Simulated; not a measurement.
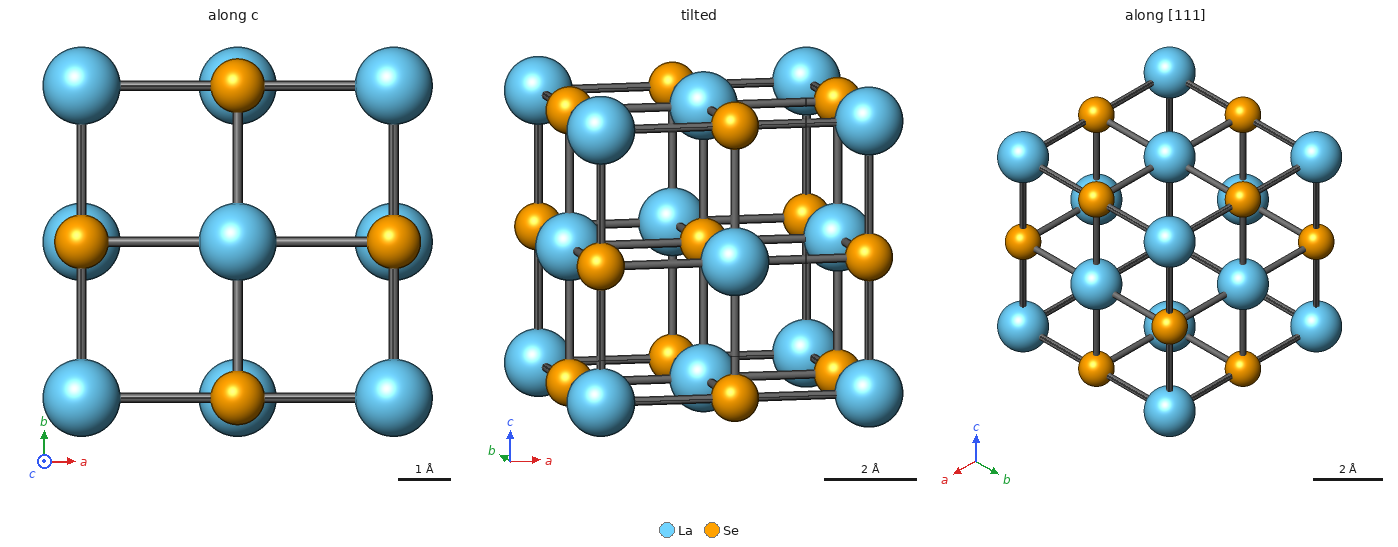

Drawn in the ball-and-stick manner and seen along the c axis, slightly off an axis and along [111]. Thin lines show the conventional unit cell, with boundary atoms drawn in all their periodic places.

What structure is drawn here?

The structure is one of LaSe. The atoms follow space group Fm-3m (No. 225); the Bravais lattice is face-centred cubic. In terms of structure types, this is rock salt (NaCl type). The cell has 8 atoms, namely 4 La, 4 Se. About every La there are six Se in an octahedral arrangement at about 3.0 Å. Each Se atom is coordinated by six La in an octahedral arrangement at about 3.0 Å. The bonds build a three-dimensional framework.

Its origin is a structure as deposited in the Crystallography Open Database. Earlier steps of the study may have refined or changed the cell and positions. It was the input of a calculation with the program.

Time and hardware: the run behind this (2 atoms in its input) took 4 s of wall time on one thread (processor not recorded). The program was a development build.
